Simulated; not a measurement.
```
CELL_PARAMETERS angstrom
1.94055 -3.36113 6.39383
1.94055 -3.36113 -6.39383
3.88110 6.72226 0.00000
ATOMIC_POSITIONS crystal
Ga 0.91894 0.41673 0.33567
Ga 0.42391 0.90819 0.33210
Ga 0.91701 0.41907 0.83366
Ga 0.41460 0.91666 0.83366
Ga 0.82675 0.83093 0.17162
Ga 0.34070 0.34487 0.17162
Ga 0.82269 0.83305 0.65575
Ga 0.33390 0.33122 0.66511
P 0.10422 0.22937 0.33359
P 0.10308 0.23013 0.83165
P 0.60151 0.72857 0.83165
P 0.52255 0.14634 0.16984
P 0.02350 0.64729 0.16984
P 0.52265 0.14248 0.66513
P 0.01629 0.64946 0.66575
```

Computed without spin polarisation.

Theory: DFT PBE, scalar-relativistic, plane waves, PAW.

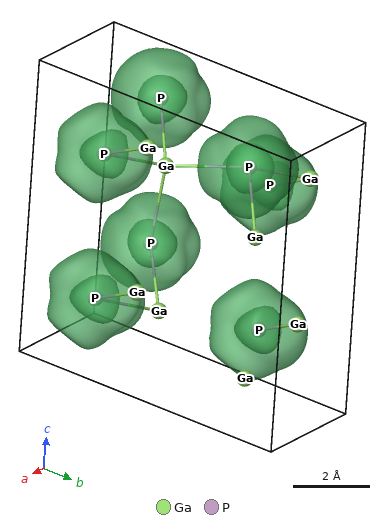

Ga8P7 (cell with a defect). Isosurface of the ELF at 0.65 (green), seen slightly off an axis. Core shells and regions of very low density are left out. Sticks mark near contacts.

Core electrons are frozen (PAW), and the valence fields are smoothed inside the atomic spheres.

Where are the electrons localised?

Answer. At this value the surface marks out seven regions on P in which the atom's valence shell and bonds are merged, counted in one cell of 15 atoms. Regions shared between cells count once. Profiles from the grid: Ga–P (2.37 Å): the ELF peaks at about 0.90 in the valence shell of P, 0.9 Å from its nucleus, and is about 0.75 at the midpoint. Ga–P (2.42 Å): the ELF peaks at about 0.90 in the valence shell of P, 0.9 Å from its nucleus, and is about 0.75 at the midpoint.

Metal or insulator at this level of theory?

Answer. It has no gap at the Fermi level in this calculation.

Run time: the PBE relaxation behind this (15 atoms in its input) took 96 s of wall time on 4 threads of Arm Neoverse V2, with a peak memory of 1.2 GiB. Launch command: `dft run input.yaml --threads 4 --pin off --max-ram 9216MiB --backend cpu --events-out ev --progress --plain --runs-dir out`. The host was shared, and the program was a development build.
